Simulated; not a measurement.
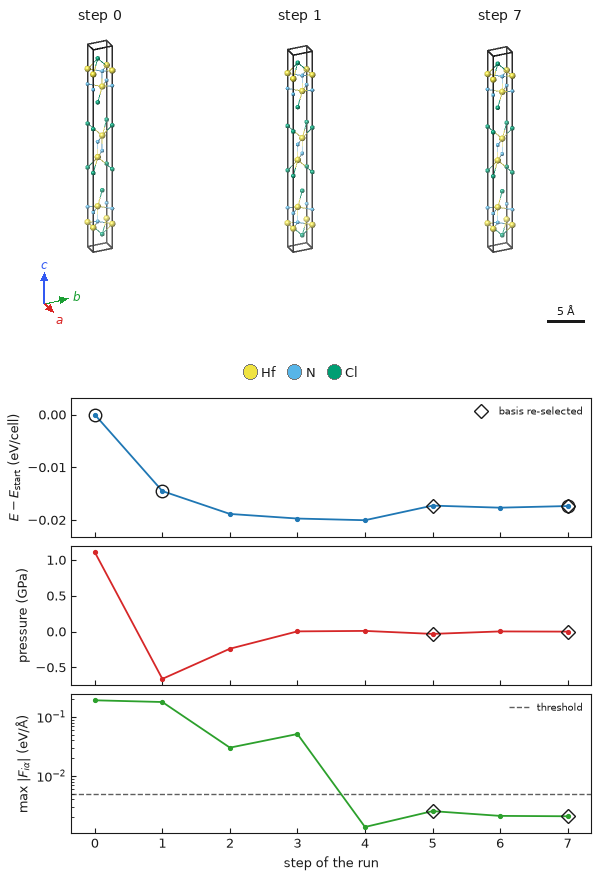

Frames of a relaxation of solid HfNCl (set up in R-3m), marked on the history of the run. A ball-and-stick model of the conventional cell (3 times the calculation's cell), seen slightly off an axis. Lengths and directions refer to the drawn axes.

Theory: DFT PBE+D3(BJ), scalar-relativistic, plane waves, PAW.

Input file:
```yaml
crystal:
  lattice:
    - [1.7822934483, 1.0290076021, 9.5231578063]
    - [-1.7822934483, 1.0290076021, 9.5231578063]
    - [0.0, -2.0580152043, 9.5231578063]
  atoms:
    - { symbol: Hf, position: [0.87876347, 0.87876347, 0.87876347] }
    - { symbol: Hf, position: [0.12123653, 0.12123653, 0.12123653] }
    - { symbol: "N", position: [0.80344154, 0.80344154, 0.80344154] }
    - { symbol: "N", position: [0.19655846, 0.19655846, 0.19655846] }
    - { symbol: Cl, position: [0.60859855, 0.60859855, 0.60859855] }
    - { symbol: Cl, position: [0.39140145, 0.39140145, 0.39140145] }
basis:
  ecutwfc: 420
kpoints:
  mp_grid: { grid: [9, 9, 9] }
hamiltonian:
  xc: pbe
  dispersion: d3bj
scf:
  occupations: { method: gaussian, width: 0.02 }
output:
  forces: true
  stress: true
  eigenvalues: true
  write_density: true
  write_potential: true
  elf: true
  volumetric_format: npy
relax:
  adjacent_minimum: "off"
  f_tol: 0.005
  max_steps: 80
  cell: { stress_tol: 0.05 }
```

Run as
```bash
dft run input.yaml --threads 4 --pin off --max-ram 9216MiB --backend cpu --events-out ev --progress --plain --runs-dir out
```

> What happens along the run?

The largest moves relative to the cell, 0.11 Å, are those of Cl5 and Cl6. Cl5 goes along +c. Largest moves by element: Cl 0.11 Å, Hf 0.05 Å, N 0.03 Å. Cell: a = b 3.565 → 3.574 Å (+0.3 %), c 28.569 → 27.670 Å (−3.1 %). Volume −2.6 %. Near-neighbour distances that change, for instance: Hf1–Hf2 3.313 → 3.328 Å, Hf1–N3 2.152 → 2.165 Å, Hf1–N4 2.105 → 2.111 Å, Hf1–Cl5 2.737 → 2.742 Å. The space group stays R-3m (No. 166). The energy falls by 17.3 meV per cell of the calculation in 5 accepted moves (7 points after the start). The largest force component goes from 0.19 to 0.0021 eV/Å. The pressure goes from 1.11 to 0.00 GPa. At 2 points the geometry stayed and the basis and grid were re-selected for the new cell (energy shift of 2.8 meV per cell of the calculation at most each time). Energy changes below include the shifts from bases selected anew. From step 0 to 1: Cl atoms move most (0.12 Å), volume −2.2 %, energy −14.5 meV per cell of the calculation. From step 1 to 7: volume −0.4 %, energy −2.8 meV per cell of the calculation.

```tsv
step	E − E(0), meV/atom	largest force component, eV/Å	pressure, GPa	volume, Å³/atom	note
0	0.00	0.1916	1.11	17.465	
1	-2.42	0.1793	-0.66	17.076	
2	-3.14	0.0302	-0.24	17.128	
3	-3.29	0.0514	0.00	17.055	
4	-3.34	0.0014	0.01	17.040	
5	-2.88	0.0025	-0.03	17.040	same geometry, new basis
6	-2.94	0.0021	0.00	17.003	
7	-2.89	0.0021	0.00	17.003	same geometry, new basis
```

Run time: the PBE+D3(BJ) cell relaxation behind this (6 atoms in its input) took 63 s of wall time on 4 threads of Arm Neoverse V1, with a peak memory of 0.67 GiB. The host was shared with other jobs. The program was a development build.
